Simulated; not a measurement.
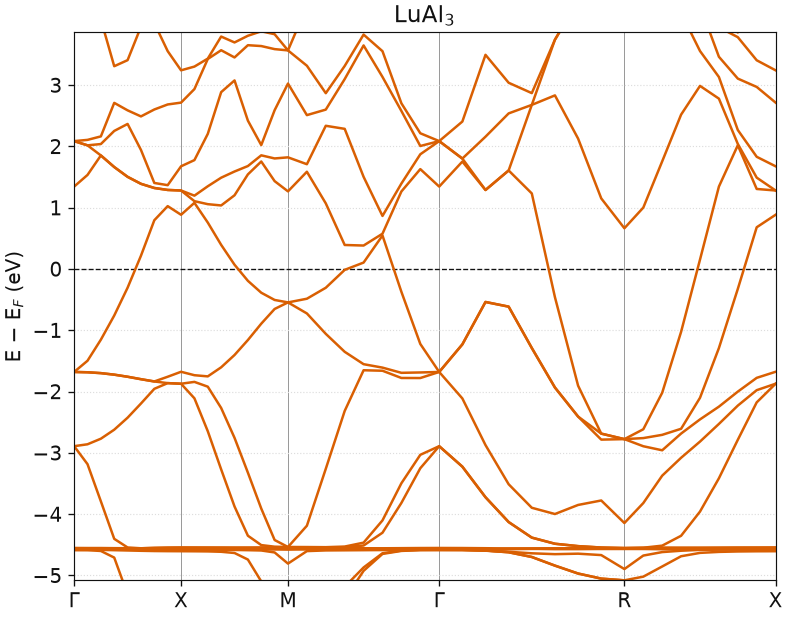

Write a caption that states what the plot shows.

Band structure of LuAl3, space group Pm-3m (No. 221), 4 atoms in the cell (cubic a = 4.169 Å). r2SCAN, all-electron LAPW, no spin polarisation, no spin-orbit coupling, 7×7×7 k mesh, Fermi-Dirac smearing of 0.05 eV. Energies are counted from the Fermi level.

A metal: bands cross the Fermi level along this path. At Γ the nearest levels lie 1.68 eV below and 1.34 eV above the Fermi level.

Spin-orbit coupling is left out, which matters for Lu. Semilocal functionals put the filled 4f levels of Lu too high. The cell comes from a database of computed structures, and whether it is the stable form of this composition wasn't checked. Bands are joined in order of energy, so crossings between the computed points show as kinks or gaps.

The r2SCAN band structure behind this (4 atoms in its input) took 13 s of wall time on 2 threads of Arm Neoverse V1, with a peak memory of 0.4 GiB. The host was shared, so the time is rough. The program was a development build.
